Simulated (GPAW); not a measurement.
# MnO2 (P-3m1) in GPAW: phonons with PBE

Aim: the phonons of MnO2 with PBE.

Program: GPAW 26.7.0. These are calculated values, not measurements. Logs are shortened: lines on timing, memory, paths and dates and some standing lists are left out, and cuts for length are marked. The log counts tension as positive stress, the text compression.

**1. The structure**

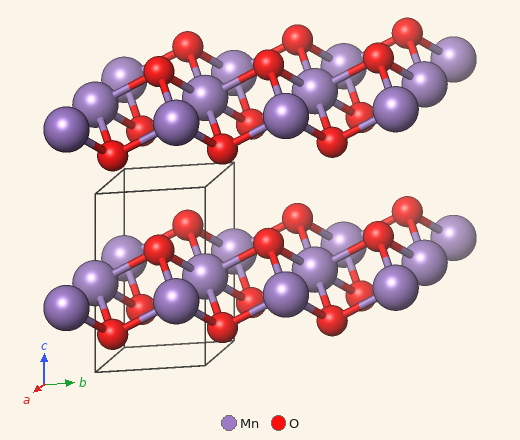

The structure, seen slightly off an axis (manganese light purple, oxygen red).

Measurements of this composition are mostly on another form, of space group No. 136.

**2. Phonons, PBE, collinear spin, ferromagnetic start**

run.py reads:

```python
import json
import numpy as np
from ase import Atoms
from ase.constraints import FixSymmetry
from ase.io import read, write
from ase.optimize import BFGS
from phonopy import Phonopy
from phonopy.structure.atoms import PhonopyAtoms
from gpaw import GPAW, PW

atoms = read('POSCAR')
atoms.set_initial_magnetic_moments([4.0, 0.0, 0.0])

calc = GPAW(mode=PW(680),
            xc='PBE',
            kpts={'size': (8, 8, 4), 'gamma': True},
            occupations={'name': 'fermi-dirac', 'width': 0.05},
            nbands=26,
            convergence={'density': 1e-06, 'eigenstates': 1e-09},
            maxiter=150,
            txt='gpaw.txt')
atoms.calc = calc
atoms.set_constraint(FixSymmetry(atoms))
BFGS(atoms, trajectory='relax.traj', logfile='-').run(fmax=0.005, steps=40)
atoms.set_constraint()
energy = atoms.get_potential_energy()
forces = atoms.get_forces()
stress = atoms.get_stress()
calc.write('gs.gpw')
write('result.traj', atoms)
print('Cell:', atoms.cell.cellpar().round(4))
print(atoms.get_scaled_positions().round(5))

def force_constants(scale):
    unit = PhonopyAtoms(symbols=atoms.get_chemical_symbols(), cell=atoms.cell[:] * scale**(1 / 3),
                        scaled_positions=atoms.get_scaled_positions(),
                        magnetic_moments=atoms.get_initial_magnetic_moments())
    ph = Phonopy(unit, supercell_matrix=np.diag([1, 1, 1]), primitive_matrix=np.eye(3), symprec=1e-4)
    ph.generate_displacements(distance=0.03)
    forces = []
    for i, sc in enumerate(ph.supercells_with_displacements):
        a = Atoms(sc.symbols, cell=sc.cell, scaled_positions=sc.scaled_positions, pbc=True,
                  magmoms=sc.magnetic_moments)
        c = GPAW(mode=PW(680),
                 xc='PBE',
                 kpts={'size': (8, 8, 4), 'gamma': True},
                 occupations={'name': 'fermi-dirac', 'width': 0.05},
                 nbands=26,
                 convergence={'density': 1e-06, 'eigenstates': 1e-09},
                 maxiter=150,
                 txt=f'disp-{scale:.3f}-{i:02d}.txt')
        a.calc = c
        f = a.get_forces()
        forces.append(f - f.mean(axis=0))
        print(f'displacement {i}: drift', f.mean(axis=0).round(5), flush=True)
    ph.forces = forces
    ph.produce_force_constants()
    ph.symmetrize_force_constants()
    return ph

qpoints = [[0.0, 0.0, 0.0]]
results = {}
for scale in [1.0]:
    ph = force_constants(scale)
    ph.run_qpoints(qpoints)
    nu = ph.qpoints.frequencies * 33.35641  # THz to cm^-1
    results[f'{scale:.3f}'] = nu.tolist()
    for qp, f in zip(qpoints, nu):
        print(scale, np.round(qp, 4), f.round(2))
json.dump(results, open('phonons.json', 'w'))
```

POSCAR reads:

```
MnO2
1.0
    2.8565781804      0.0000000000      0.0000000000
   -1.4282890902      2.4738692722      0.0000000000
    0.0000000000      0.0000000000      4.6013740589
Mn O
1 2
Direct
    0.0000000000      0.0000000000      0.5000000000
    0.3333333333      0.6666666667      0.7062925700
    0.6666666667      0.3333333333      0.2937074300
```

Potentials or basis: GPAW PAW data sets (gpaw-data 1.2.1), pw.

Launch:

```bash
> OMP_NUM_THREADS=1 python run.py
```

gpaw.txt:

```text
__  _  _
 | _ |_)|_||  |
 |__||  | ||/\| - 26.7.0

Input parameters:
  mode=PW(ecut=680.0),
  convergence={'density': 1e-06, 'eigenstates': 1e-09},
  kpts=MonkhorstPack(size=(8, 8, 4), gamma=True),
  maxiter=150,
  nbands=26,
  occupations=Occupations(name='fermi-dirac', width=0.05),
  xc=XC(name='PBE')

Diagonalizing LCAO Hamiltonian
Converting LCAO to pw mode

        O

       Mn
           O

Atoms  # Å, Bohr magnetons
|   | symbol |        x |        y |        z |    initial magnetic moments |
|---|--------|----------|----------|----------|-----------------------------|
| 0 |     Mn | 0.000000 | 0.000000 | 2.300687 | ( 0.0000,  0.0000,  4.0000) |
| 1 |      O | 0.000000 | 1.649246 | 3.249916 | ( 0.0000,  0.0000,  0.0000) |
| 2 |      O | 1.428289 | 0.824623 | 1.351458 | ( 0.0000,  0.0000,  0.0000) |

Unit cell  # Å
| periodic |         x |        y |        z |  lengths |     angles |
|----------|-----------|----------|----------|----------|------------|
|      yes |  2.856578 | 0.000000 | 0.000000 | 2.856578 |  90.000000 |
|      yes | -1.428289 | 2.473869 | 0.000000 | 2.856578 |  90.000000 |
|      yes |  0.000000 | 0.000000 | 4.601374 | 4.601374 | 120.000000 |

Number of symmetries: 12
Symmetry operations  # r_c * U_cc + t_c -> r_c
|    | kind |            matrix            |
|----|------|------------------------------|
|  0 |  σ   |  1, 1, 0,  0,-1, 0,  0, 0, 1 |
|  1 |  S6  |  1, 1, 0, -1, 0, 0,  0, 0,-1 |
|  2 |  E   |  1, 0, 0,  0, 1, 0,  0, 0, 1 |
|  3 |  C2  |  1, 0, 0, -1,-1, 0,  0, 0,-1 |
|  4 |  C2  |  0, 1, 0,  1, 0, 0,  0, 0,-1 |
|  5 |  C3  |  0, 1, 0, -1,-1, 0,  0, 0, 1 |
|  6 |  S6  |  0,-1, 0,  1, 1, 0,  0, 0,-1 |
|  7 |  σ   |  0,-1, 0, -1, 0, 0,  0, 0, 1 |
|  8 |  σ   | -1, 0, 0,  1, 1, 0,  0, 0, 1 |
|  9 |  i   | -1, 0, 0,  0,-1, 0,  0, 0,-1 |
| 10 |  C3  | -1,-1, 0,  1, 0, 0,  0, 0, 1 |
| 11 |  C2  | -1,-1, 0,  0, 1, 0,  0, 0,-1 |

BZ-sampling:
  Number of BZ points: 256
  Number of IBZ points: 35

  Monkhorst-Pack size: [8, 8, 4]
  Monkhorst-Pack shift: [0.0625, 0.0625, 0.125]

K-points  # in reciprocal-cell coordinates
|     |                                coordinates |     weight |
|-----|--------------------------------------------|------------|
|   0 | (  0.00000000,   0.00000000,   0.00000000) | 0.00390625 |
|   1 | (  0.00000000,   0.00000000,   0.25000000) | 0.00781250 |
|   2 | (  0.00000000,   0.00000000,   0.50000000) | 0.00390625 |
|   3 | (  0.12500000,   0.00000000,  -0.25000000) | 0.02343750 |
|   4 | (  0.12500000,   0.00000000,   0.00000000) | 0.02343750 |
|   5 | (  0.12500000,   0.00000000,   0.25000000) | 0.02343750 |
|   6 | (  0.12500000,   0.00000000,   0.50000000) | 0.02343750 |
|   7 | (  0.25000000,  -0.12500000,   0.00000000) | 0.02343750 |
|   8 | (  0.25000000,  -0.12500000,   0.25000000) | 0.04687500 |
|   9 | (  0.25000000,  -0.12500000,   0.50000000) | 0.02343750 |
| ... |                                            |            |
|  34 | (  0.50000000,   0.50000000,   0.50000000) | 0.01171875 |

Plane wave coefficients: 1328
Cutoff: 680.0 eV

Spin-components: 2 (collinear spins)
Bands:           26
Projectors:      16
Spin-degeneracy: 1
Datatype:        complex128

Parallelization:
  kpt:    1
  domain: 1
  band:   1

Density:
  Valence electrons: 27.0
  Components: 2
  Grid points: [18 18 28]
  Charge: 0.0  # |e|

Potential:
  Grid points: [18 18 28]

species:
  Mn:
    name:    Manganese
    Z:       25.0
    valence: 15
    core:    10
    charge:  0.0  # [|e|]
    compensation charges:
      type: gauss
      rc: 0.38  # [Å]
      lmax: 2
    cutoffs:
      filter: 2.14  # [Å]
      core: 0.86  # [Å]
    projectors
    | kind |    occ | energy [eV] | rcut [Å] |
    |------|--------|-------------|----------|
    |   3s |  2.000 |     -85.859 |    1.275 |
    |   4s |  2.000 |      -5.106 |    1.275 |
    |   3p |  6.000 |     -54.597 |    1.281 |
    |   4p |  0.000 |      -1.371 |    1.281 |
    |   3d |  5.000 |      -6.771 |    1.138 |
    |    d |        |      20.441 |    1.138 |

    Using partial waves for Mn as LCAO basis

  O:
    name:    Oxygen
    Z:       8.0
    valence: 6
    core:    2
    charge:  0.0  # [|e|]
    compensation charges:
      type: gauss
      rc: 0.21  # [Å]
      lmax: 2
    cutoffs:
      filter: 1.17  # [Å]
      core: 0.83  # [Å]
    projectors
    | kind |    occ | energy [eV] | rcut [Å] |
    |------|--------|-------------|----------|
    |   2s |  2.000 |     -23.961 |    0.688 |
    |   2p |  4.000 |      -9.029 |    0.598 |
    |    s |        |       3.251 |    0.688 |
    |    p |        |      18.182 |    0.598 |
    |    d |        |       0.000 |    0.619 |

    Using partial waves for O as LCAO basis

Reference energy: -35595.792675  # eV

eigensolver:
  PPCG
  Converge bands: occupied
  niter=2

density mixing:
  MSR1-Mixer
  Pratt-step length: 0.05
  Maximum mixing coefficient: 0.75
  Old densities: 10
  SVD Regularization: 0.005
  Good broyden scale: 1.0
  Trust region scale: 1.0
  Backstep threshold: 4.0
  History deletion threshold: 6.0
  Fourier metric: weight=20.0, sigma=0.015

occupation numbers:
  Fermi-Dirac:
    width: 0.0500  # eV

poisson solver:
  ecut: 5440.0  # eV

xc functional:
  name: PBE with 2 nearest neighbor stencil

convergence criteria:
- Maximum integral of absolute [dens]ity change: 1e-06 electrons / valence electron
- Maximum integral of absolute [eigenst]ate change: 1e-09 eV^2 / valence electron
- Maximum [total energy] change in last 3 cyles: 0.0005 eV / valence electron
maximum number of iterations: 150

SCF iterations
|iter     | |      energy | eigst |  dens |  magmom |
|---------|-|-------------|-------|-------|---------|
|iter:   1| |  -27.109057 | +0.19 |       |  +4.0020|
|iter:   2| |  -25.951174 | -2.05 | -0.80 |  +3.9519|
|iter:   3| |  -24.707836 | -1.67 | -0.87 |  +3.6261|
|iter:   4| |  -24.711589 | -2.84 | -1.25 |  +3.4570|
|iter:   5| |  -24.790866 | -2.63 | -1.38 |  +3.1601|
|iter:   6| |  -24.818920 | -3.23 | -1.75 |  +2.9853|
|iter:   7| |  -24.820712 | -4.41 | -2.26 |  +2.9893|
|iter:   8| |  -24.821021c| -4.82 | -2.52 |  +2.9987|
|iter:   9| |  -24.821024c| -6.49 | -3.38 |  +3.0004|
|iter:  10| |  -24.821023c| -7.13 | -3.92 |  +3.0002|
|iter:  11| |  -24.821023c| -8.59 | -4.64 |  +3.0000|
|iter:  12| |  -24.821023c| -9.42c| -5.11 |  +3.0000|
|iter:  13| |  -24.821023c|-10.44c| -5.95 |  +3.0000|
|iter:  14| |  -24.821023c|-11.15c| -6.62c|  +3.0000|

Converged in 14 steps
Energy contributions relative to reference atoms: (reference = -35595.792675)

Energy contributions:
  Kinetic:          23.161388
  Coulomb:         -25.033231
  Zero:              0.506148
  External:          0.000000
  Xc:              -23.455324
  Entropy:          -0.000008
  Spinorbit:         0.000000
  ----------------------------
  Free energy:     -24.821027
  Extrapolated:    -24.821023

dipole moment: (-3.310051, -5.733177, 0.000001)  # |e|*Ang

Total magnetic moment: (0.000000, 0.000000, 2.999983)

Local magnetic moments
|        x |        y |        z |
|----------|----------|----------|
| 0.000000 | 0.000000 | 2.813842 |  # Mn   0
| 0.000000 | 0.000000 | 0.037800 |  # O    1
| 0.000000 | 0.000000 | 0.037800 |  # O    2

Fermi level: 4.512
Eigenvalues  # (at kpt = [0.000, 0.000, 0.000])
| band index |      eig [eV] | occ [0-1] |      eig [eV] | occ [0-1] |
|------------|---------------|-----------|---------------|-----------|
|          0 |       -77.499 |     1.000 |       -74.301 |     1.000 |
|        ... |               |           |               |           |
|          6 |        -2.294 |     1.000 |        -1.418 |     1.000 |
|          7 |        -1.867 |     1.000 |        -0.992 |     1.000 |
|          8 |        -1.866 |     1.000 |        -0.991 |     1.000 |
|          9 |         1.667 |     1.000 |         2.679 |     1.000 |
|         10 |         1.674 |     1.000 |         2.679 |     1.000 |
|         11 |         2.621 |     1.000 |         3.031 |     1.000 |
|         12 |         2.621 |     1.000 |         4.928 |     0.000 |
|         13 |         2.855 |     1.000 |         4.935 |     0.000 |
|         14 |         3.718 |     1.000 |         6.565 |     0.000 |
|         15 |         7.045 |     0.000 |         8.350 |     0.000 |
|         16 |         7.045 |     0.000 |         8.351 |     0.000 |
|         17 |        11.156 |     0.000 |        11.577 |     0.000 |
|         18 |        14.391 |     0.000 |        14.967 |     0.000 |
|         19 |        18.880 |     0.000 |        19.340 |     0.000 |
|         20 |        23.591 |     0.000 |        24.396 |     0.000 |
|        ... |               |           |               |           |
|         25 |        27.677 |     0.000 |        28.591 |     0.000 |

Gap: 0.821 eV
Transition (v -> c):
  (s=0, k=6, n=14, [0.12, 0.00, 0.50]) -> (s=1, k=2, n=12, [0.00, 0.00, 0.50])
Direct/indirect transitions are different
Direct gap: 0.887 eV
Transition at: (s=0->1, k=2, n=14, [0.00, 0.00, 0.50])
[... 272 lines left out ...]
Total magnetic moment: (0.000000, 0.000000, 2.999991)

Local magnetic moments
|        x |        y |        z |
|----------|----------|----------|
| 0.000000 | 0.000000 | 2.820887 |  # Mn   0
| 0.000000 | 0.000000 | 0.035180 |  # O    1
| 0.000000 | 0.000000 | 0.035180 |  # O    2

Fermi level: 4.483
Eigenvalues  # (at kpt = [0.000, 0.000, 0.000])
| band index |      eig [eV] | occ [0-1] |      eig [eV] | occ [0-1] |
|------------|---------------|-----------|---------------|-----------|
|          0 |       -77.514 |     1.000 |       -74.305 |     1.000 |
|        ... |               |           |               |           |
|          6 |        -2.280 |     1.000 |        -1.418 |     1.000 |
|          7 |        -1.711 |     1.000 |        -0.824 |     1.000 |
|          8 |        -1.711 |     1.000 |        -0.823 |     1.000 |
|          9 |         1.662 |     1.000 |         2.710 |     1.000 |
|         10 |         1.669 |     1.000 |         2.710 |     1.000 |
|         11 |         2.656 |     1.000 |         3.069 |     1.000 |
|         12 |         2.656 |     1.000 |         4.929 |     0.000 |
|         13 |         2.908 |     1.000 |         4.936 |     0.000 |
|         14 |         3.611 |     1.000 |         6.464 |     0.000 |
|         15 |         6.902 |     0.000 |         8.198 |     0.000 |
|         16 |         6.903 |     0.000 |         8.198 |     0.000 |
|         17 |        11.103 |     0.000 |        11.536 |     0.000 |
|         18 |        14.331 |     0.000 |        14.898 |     0.000 |
|         19 |        18.859 |     0.000 |        19.300 |     0.000 |
|         20 |        23.591 |     0.000 |        24.393 |     0.000 |
|        ... |               |           |               |           |
|         25 |        27.615 |     0.000 |        28.524 |     0.000 |

Gap: 0.880 eV
Transition (v -> c):
  (s=0, k=6, n=14, [0.12, 0.00, 0.50]) -> (s=1, k=2, n=12, [0.00, 0.00, 0.50])
Direct/indirect transitions are different
Direct gap: 0.972 eV
Transition at: (s=0->1, k=2, n=14, [0.00, 0.00, 0.50])

Forces  # eV/Ang
|        x |        y |        z |
|----------|----------|----------|
|  0.00000 |  0.00000 |  0.00000 |  # Mn   0
| -0.00000 | -0.00000 |  0.00005 |  # O    1
|  0.00000 |  0.00000 | -0.00005 |  # O    2

Stress tensor  # eV/Ang^3
|         x |         y |         z |
|-----------|-----------|-----------|
| -0.027455 |  0.000000 |  0.000000 |
|  0.000000 | -0.027455 |  0.000000 |
|  0.000000 |  0.000000 | -0.005545 |

# Writing to gs.gpw (mode='')
```

Run time: 11 min. Hardware: 1 thread of AMD EPYC 7R13 (Zen 3), shared host; peak memory 0.62 GiB.

What came out:

| Quantity | Value |
| --- | --- |
| Free energy | -24.8319 eV |
| Pressure after relaxing | 3.2 GPa |
| Band gap on the k mesh | 0.88 eV, indirect (least direct gap 0.97 eV) |
| Net moment | 3.00 μB per cell |
| Site moments | Mn +2.82; O +0.04 μB |
| Highest phonon frequency at Γ, LO-TO splitting left out | 594 cm⁻¹ |

Final structure:
```cif
data_structure
_symmetry_space_group_name_H-M 'P 1'
_symmetry_Int_Tables_number 1
_cell_length_a 2.8566
_cell_length_b 2.8566
_cell_length_c 4.6014
_cell_angle_alpha 90.000
_cell_angle_beta 90.000
_cell_angle_gamma 120.000
_cell_volume 32.52
loop_
_atom_site_label
_atom_site_type_symbol
_atom_site_fract_x
_atom_site_fract_y
_atom_site_fract_z
_atom_site_occupancy
Mn1 Mn 0.00000 0.00000 0.50000 1
O1 O 0.33333 0.66667 0.71139 1
O2 O 0.66667 0.33333 0.28861 1
```

Phonon frequencies in cm⁻¹ (negative: imaginary):
| q point | frequencies |
| --- | --- |
| (0.000, 0.000, 0.000) | 0 0 0 425 425 501 501 577 594 |

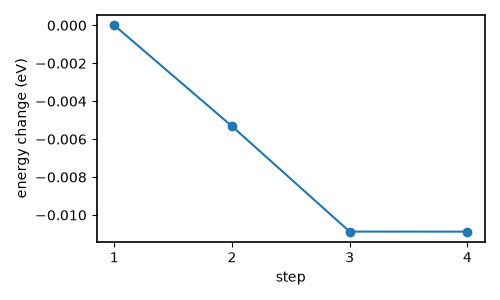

Energy along the run.

Caveat: the cell is more than 3 GPa from zero pressure, which shifts response properties; the cutoff is short for stress and forces, so pressures can be off by a GPa or more; the LO-TO splitting is left out; a cell with one magnetic atom can't hold antiferromagnetic order, which such compounds often take. Expect the measured gap to be larger: semilocal functionals such as PBE lack the derivative discontinuity.
